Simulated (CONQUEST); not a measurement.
# A series of single points on AgBr

System: AgBr (4 atoms in the cell).
Method: Kohn-Sham DFT of a periodic cell, PBEsol, PseudoDojo NC PBEsol, no spin polarisation (CONQUEST 1.3).

The 7 runs differ only in the geometry, by an even scaling of the cell at fixed fractional positions. The structure derives from an entry of the Crystallography Open Database.

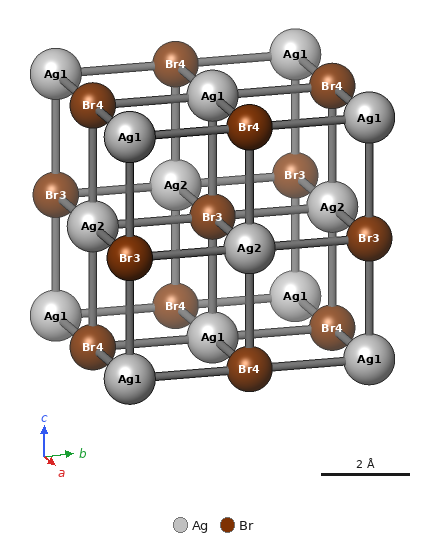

Figure 1. The structure of run 4 (ball-and-stick view of the cell 2 times as large as that of the calculation, set on its symmetry axes, seen slightly off an axis; atoms are numbered from 1 in the order of the input). An atom can appear more than once, as a periodic image.

### Input of run 4
```
IO.Title AgBr
IO.Coordinates coords.dat
IO.FractionalAtomicCoords T
IO.Iprint 2
IO.Iprint_init 1
General.NumberOfSpecies 2
General.PseudopotentialType hamann
AtomMove.TypeOfRun static
AtomMove.FullStress T
Grid.PointsAlongX 40
Grid.PointsAlongY 40
Grid.PointsAlongZ 60
DM.SolutionMethod diagon
Diag.MPMesh T
Diag.GammaCentred T
Diag.MPMeshX 7
Diag.MPMeshY 7
Diag.MPMeshZ 5
Diag.kT 0.00183747
minE.SCTolerance 1e-6
SC.MaxIters 100
IO.AtomChargeOutput T
%block ChemicalSpeciesLabel
1 107.870 Ag
2 79.900 Br
%endblock
```

Command:
```bash
OMP_NUM_THREADS=1 Conquest
```

Lattice vectors (Å) and fractional positions of run 4:
```
   4.059005    0.000000    0.000000
   0.000000    4.059005    0.000000
   0.000000    0.000000    5.740300
Ag  0.000000  0.000000  0.000000
Ag  0.500000  0.500000  0.500000
Br  0.000000  0.000000  0.500000
Br  0.500000  0.500000  0.000000
```

Run 5 has the same physical settings and fractional positions; its lattice vectors (Å) are:
```
   4.085887    0.000000    0.000000
   0.000000    4.085887    0.000000
   0.000000    0.000000    5.778316
```

### Results, with one run withheld

| run | volume per atom (Å³) | free energy per atom, from the lowest run given (meV) | pressure (GPa) | gap on the mesh (eV) |
| --- | --- | --- | --- | --- |
| 1 | 22.225 | 9.63 | 3.04 | 0.84 |
| 2 | 22.698 | 2.43 | 1.56 | 0.83 |
| 3 | 23.171 | 0.00 | 0.16 | 0.82 |
| 4 | 23.644 | 0.55 | −0.50 | 0.82 |
| 5 | 24.116 | ? | ? | ? |
| 6 | 24.589 | 7.97 | −1.97 | 0.81 |
| 7 | 25.062 | 14.82 | −2.80 | 0.81 |

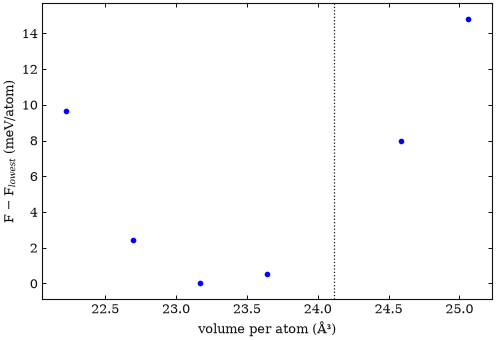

Figure 2. Free energy per atom of the runs given; the dotted line marks run 5.

What should run 5 give?

A cubic polynomial in V^(−2/3) (the Birch–Murnaghan form), fitted to the 6 runs given, misses them by at most 0.29 meV per atom. With x = V^(−2/3) − 0.12178 Å⁻², it reads F = −0.030666 − 714.42 x + 5.1336e+05 x² + 1.3925e+07 x³ (meV per atom). At run 5 it gives 3.28 meV per atom, and the run itself gives 3.09. The slope of the fit gives a pressure −dF/dV of −1.37 GPa there, and the run prints −1.21 GPa. The two needn't agree exactly: the fit is approximate, and the printed stress carries an error of its own. The fit has its minimum at 23.336 Å³ per atom, where V d²F/dV² gives 49.6 GPa: the bulk modulus at this level, since symmetry fixes the shape and the positions. The gap on the mesh goes, without turning, from 0.84 eV in run 1 to 0.81 eV in run 7; run 5 has 0.82 eV. These are gaps of this functional on this mesh, which can miss the band edges; they aren't the measured gap.

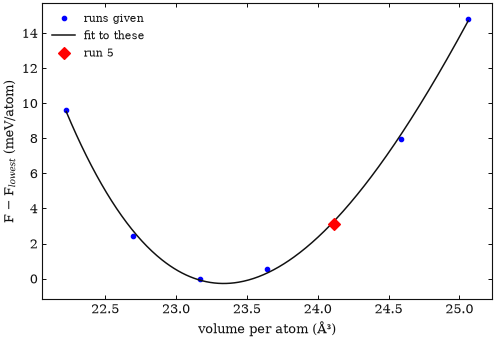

Figure 3. The fit and the withheld run.

### Some lines of the output (run 5)
```
[...]
          DFT Total Energy                 :      -341.228340792602125 Ha
          Free Energy (E-TS)               :      -341.239525336101167 Ha
          DFT Total Energy                 :      -341.238137416981090 Ha
          Free Energy (E-TS)               :      -341.238951215703821 Ha
          DFT Total Energy                 :      -341.238906836973229 Ha
          Free Energy (E-TS)               :      -341.238912724737986 Ha
          DFT Total Energy                 :      -341.238911382224728 Ha
          Free Energy (E-TS)               :      -341.238912043206255 Ha
          DFT Total Energy                 :      -341.238911725510263 Ha
          Free Energy (E-TS)               :      -341.238912022445447 Ha
          DFT Total Energy                 :      -341.238911717711005 Ha
      | Free Energy as E-TS      =      -341.238912022445447 Ha
      |* DFT total energy        =      -341.238911717711005 Ha
    force: Average pressure:     -1.20516220 GPa
```

Notes: With a small basis of atomic orbitals these values can differ much from converged plane-wave results.

Time and hardware: 7 timed runs behind this (PBEsol equation of state) needed 54 to 57 s of wall time each (median 55 s), on one thread of Intel Xeon Platinum 8259CL (Skylake/Cascade Lake). The hosts were shared, so the times are rough.
